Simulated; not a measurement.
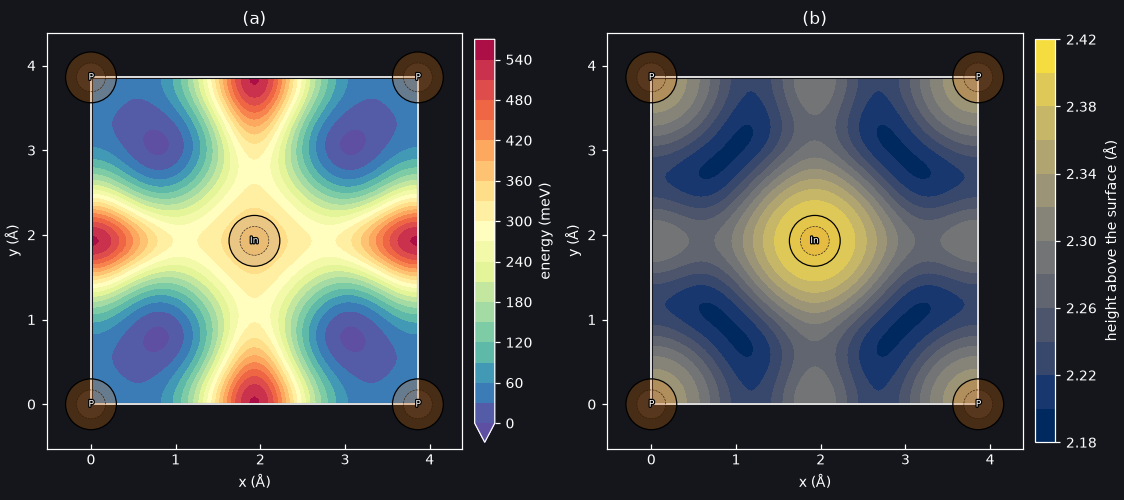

Br on an InP(100) slab cut from the Fm-3m phase (6 atoms of substrate and one adsorbate in a 1 × 1 cell). One Br atom a 1 × 1 cell is placed over a mesh of places on the rigid (1 0 0) surface, and only its height is relaxed. Places are given modulo a cell vector. The map is drawn in real space over the plane of the surface. Grid: 6 × 6 points. All energies are given in meV relative to the lowest grid point. With one adsorbate in each 1 × 1 cell, its nearest image is 3.9 Å away, so neighbouring adsorbates interact. Computed with DFT PBEsol, scalar-relativistic, plane waves, PAW.

Panel (a) is the energy; panel (b) is the computed height above the surface, in Å.

Drawn: filled contours, labelled circles for the atoms of the top layer and small ones for the second layer, the outline of one cell of the plane. Between grid points the surface is interpolated.

How does the height above the surface vary over the map, and what is it at the lowest grid point?

Answer. It runs from 2.21 Å at (1/6, 2/6) of the cell vectors [nearest 1 P at 2.63 Å] to 2.41 Å at the top site over a surface In atom, (3/6, 3/6) of the cell vectors. At the lowest grid point, (1/6, 1/6) of the cell vectors [nearest 1 P at 2.41 Å], it is 2.24 Å.
